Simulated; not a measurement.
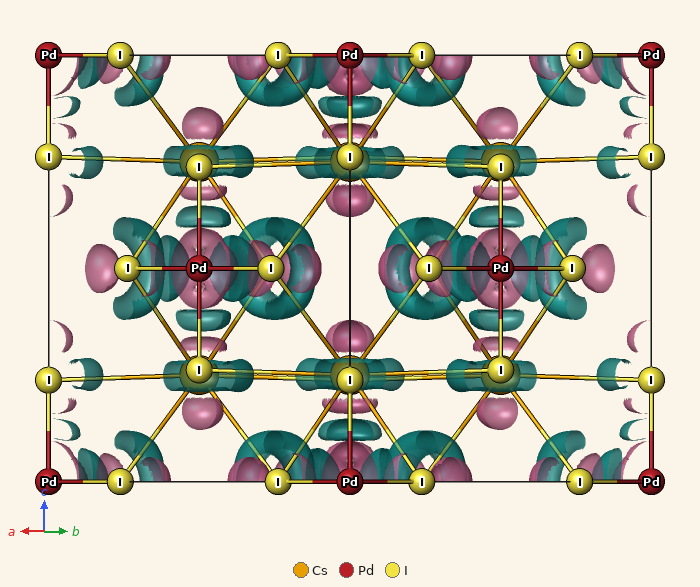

Figure. Cs2PdI6. Density of the crystal less the sum of free-atom densities: teal surfaces at +0.02 and pink ones at −0.02 e/Å³, in the conventional cell seen along [110] (the regions close to the nuclei are left out). Cores are masked to 1.0 Å (Cs), 0.9 Å (Pd) and 0.9 Å (I).

Space group Fm-3m. It comes out metallic at this level (no spin, no Hubbard term), which in such compounds can be an artefact.

Computed with an electronic-structure code, DFT PBE, scalar-relativistic, plane waves, PAW.

In a PAW calculation such maps are meaningful between the atoms, not at the nuclei.

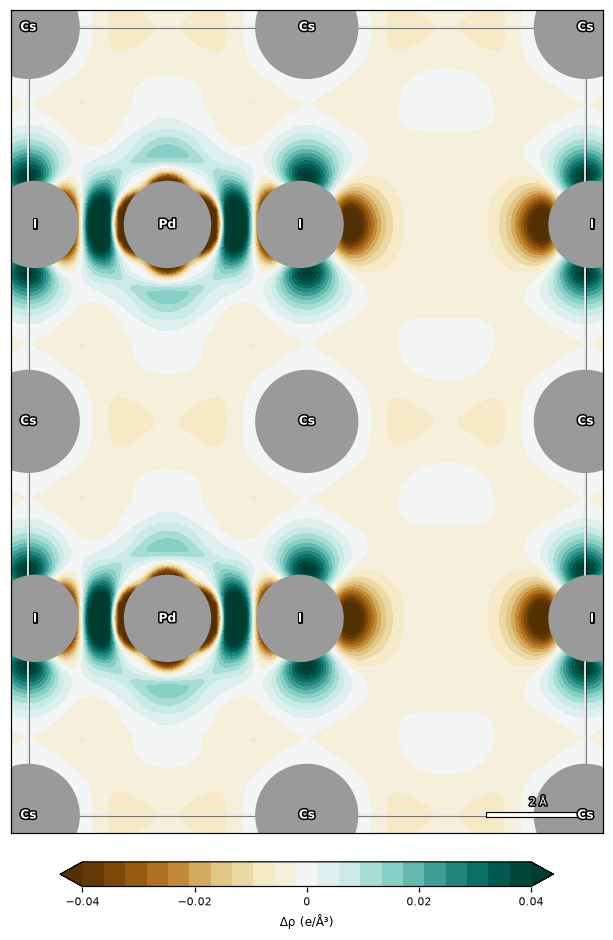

Second picture: a map on the (110) plane of the conventional cell, with grey discs over the atomic cores.

Read the map: where is density gained and where lost?

Answer. I–Pd (2.70 Å): Δρ is +0.07 e/Å³ at the midpoint.
- Over the whole cell, outside the masked cores, the largest gain, 0.07 e/Å³, lies 1.3 Å from a palladium nucleus and 1.4 Å from an iodine one, and the largest loss lies at the edge of the masked core of Pd.
- The rearranged charge, half the integral of |Δρ|, is about 0.19 e an atom.
- Bader charges: Cs +0.81, Pd +0.23 and I −0.31 e.

Run time: 2.3 min on 1 thread of Arm Neoverse N1, with other jobs on the host, peak memory 0.75 GiB.
